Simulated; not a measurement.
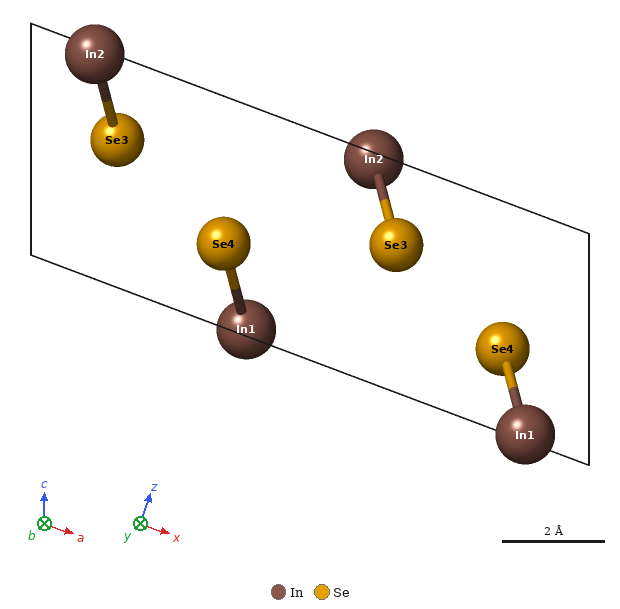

Solid InSe (C2/m): the ratio of the cell's length along z to its lengths across, counted as 1 for the reference, is changed at fixed volume (a c/a path), with the atoms kept at their fractional coordinates. x, y and z are the Cartesian axes of the input. The picture shows the reference cell. The picture is a ball-and-stick view of the conventional cell (2 times the calculation's cell), repeated 1 × 1 × 1 with one cell outlined, seen along the b axis. Lengths and directions refer to the drawn axes.

Method: DFT PBEsol, scalar-relativistic, plane waves, PAW. Set-up: plane-wave cutoff 420 eV; k-point mesh 8 × 8 × 8; occupations gaussian; smearing width 0.05 eV; no spin polarisation. Energies (free energies at the smearing named) are counted from the relaxed crystal.

Input
```yaml
crystal:
  lattice:
    - [5.8749264423, -2.0552742521, -0.0052948673]
    - [5.8749264423, 2.0552742521, -0.0052948673]
    - [-1.6051187023, 0.0, 4.2720903652]
  atoms:
    - { symbol: In, position: [0.8858026589, 0.8858026589, 0.0290539339] }
    - { symbol: In, position: [0.1141973411, 0.1141973411, 0.9709460661] }
    - { symbol: Se, position: [0.6547212217, 0.6547212217, 0.6374867706] }
    - { symbol: Se, position: [0.3452787783, 0.3452787783, 0.3625132294] }
basis:
  ecutwfc: 420
kpoints:
  mp_grid: { grid: [8, 8, 8] }
hamiltonian:
  xc: pbesol
scf:
  occupations: { method: gaussian, width: 0.05 }
output:
  forces: true
  stress: true
  eigenvalues: true
  write_density: true
  write_potential: true
  elf: true
  volumetric_format: npy
```

Run as
```bash
dft run input.yaml --threads 1 --pin off --max-ram 2560MiB --backend cpu --events-out ev --progress --plain --runs-dir out
```

**Give the energy at each point (the relative ratio: 0.80, 0.85, 0.92, 0.96, 1.00, 1.05, 1.10, 1.20, 1.30).**

| axial ratio over its reference value | energy change (meV/atom) |
| --- | --- |
| 0.80 | 93.9 |
| 0.85 | 51.9 |
| 0.92 | 14.3 |
| 0.96 | 3.5 |
| 1.00 | 0.0 |
| 1.05 | 5.2 |
| 1.10 | 20.2 |
| 1.20 | 76.1 |
| 1.30 | 161.5 |

Of the computed points the lowest is at the relative ratio 1.00, 0.0 meV/atom. The distortion keeps the space group C2/m. At the relative ratio 1.30 the cell of the drawing goes a 11.750 → 10.766 Å, b 4.111 → 3.766 Å, c 4.564 → 5.297 Å, β 110.6° → 106.2°. The band gap on the mesh, 0.70 eV in the reference, closes at 0.80.

As a plot:

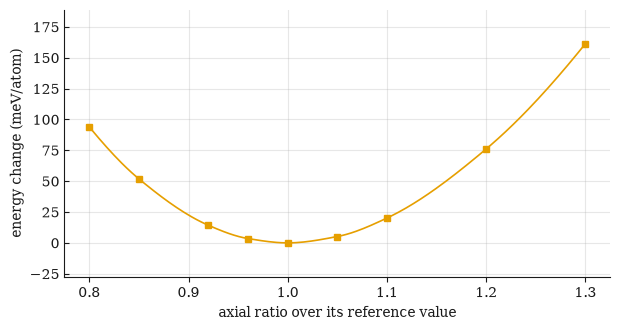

Time and hardware: 9 of the runs behind this (PBEsol single point; inputs of 4 atoms) took 25 to 37 s of wall time each (median 31 s), on one thread of Intel Xeon at 2.7 GHz. The hosts were shared with other jobs. The program was a development build.
